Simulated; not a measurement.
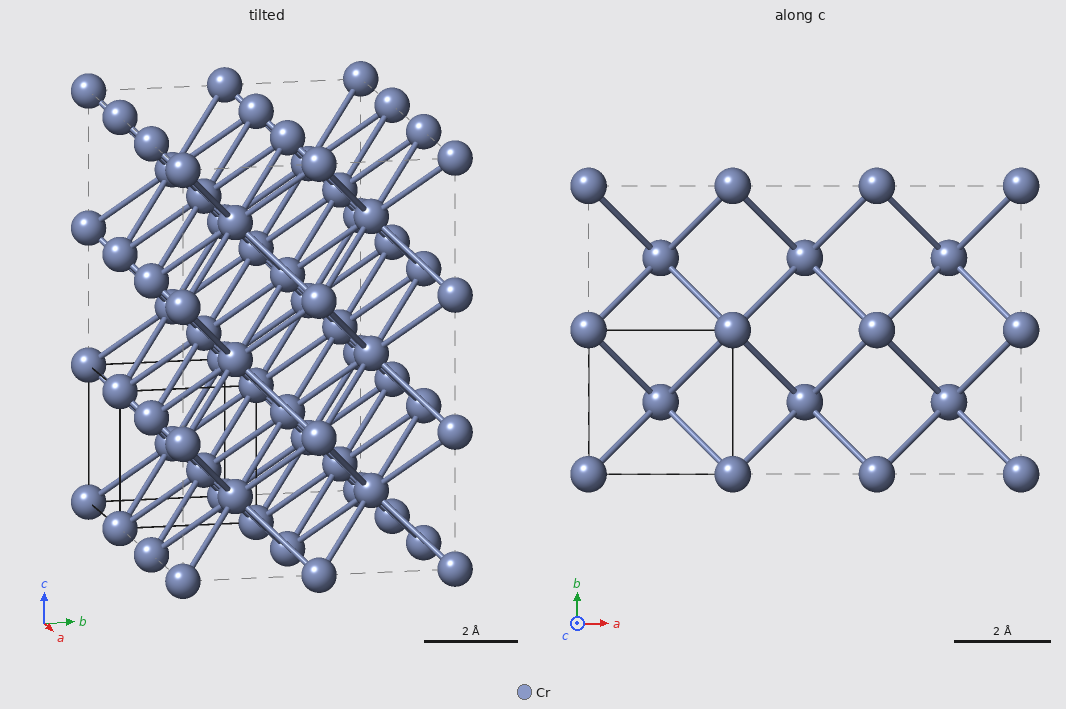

Drawn in the ball-and-stick manner and seen slightly off an axis and along the c axis. Solid lines give the conventional unit cell, repeated here 3×2×3 times.

Characterise what is shown.

- The element is chromium.
- It takes space group Im-3m (No. 229) on a body-centred cubic lattice.
- Its structure type: body-centred cubic (W type).
- The cell holds two atoms.
- Cr is linked to eight Cr in a cubic arrangement at about 2.6 Å. Some metal-metal contacts may not be counted.
- The bonds build a three-dimensional framework.

Origin of the cell: a structure listed in the Materials Project. The cell was then strained or its atoms displaced on purpose. A calculation with the program used it as input.

At this level of theory the cell isn't at rest (stretched, at -31 GPa), so its distances can differ from those at equilibrium, the more so the softer the solid.

The run behind this (2 atoms in its input) took 2.2 s of wall time on one thread of Intel Xeon Platinum 8259CL (Skylake/Cascade Lake), with a peak memory of 0.37 GiB. The host was shared, so the time is rough. The program was a development build.
